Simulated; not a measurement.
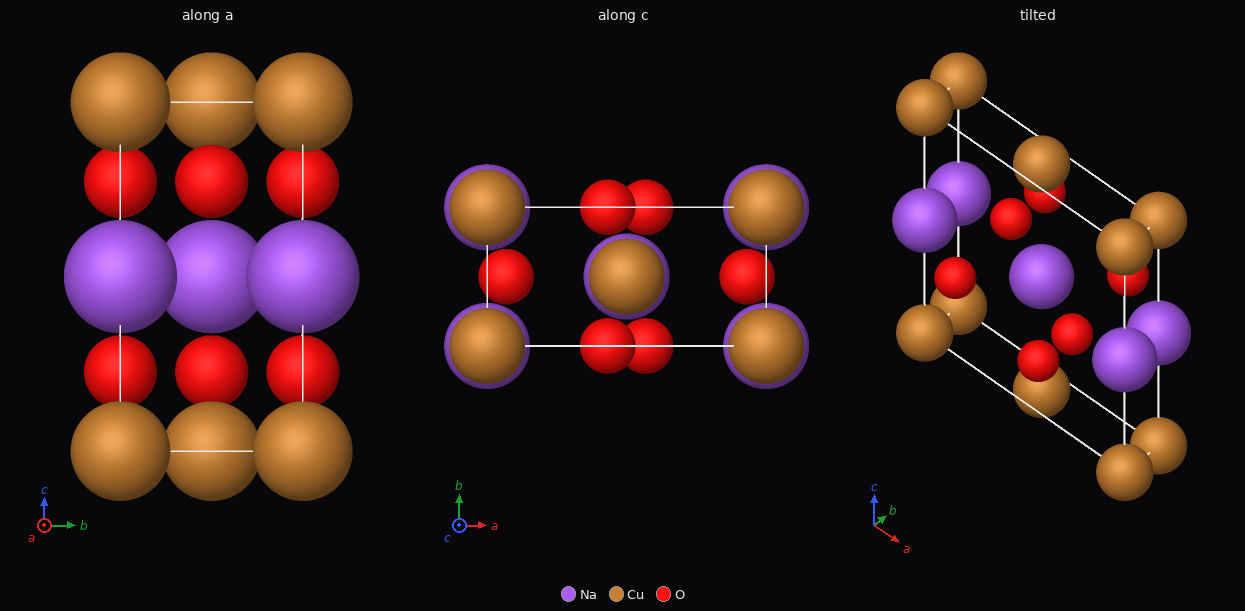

View along the a axis, along the c axis and slightly off an axis, drawn as a spheres-only model. Lines trace the edges of the conventional unit cell.

Cell constants: a = 6.390 Å, b = 2.729 Å, c = 6.076 Å, α = 90.00°, β = 120.77°, γ = 90.00°.

### Count the atoms and give the formula.

NaCuO2. The cell holds 2 Na, 2 Cu, 4 O, counting shared atoms by their share.

### To which lattice type does it belong?

Base-centred monoclinic.

### State the space group and its number.

C2/m (No. 12), with Na on 2c, Cu on 2a and O on 4i.

It derives from a structure listed in the Materials Project. Earlier steps of the study may have refined or changed the cell and positions. The program was used for an electronic-structure calculation on it.

Cost: the run behind this (4 atoms in its input) needed 2.5 min of wall time on 2 threads of Arm Neoverse N1, with a peak memory of 0.84 GiB. The host was shared, and the program was a development build.
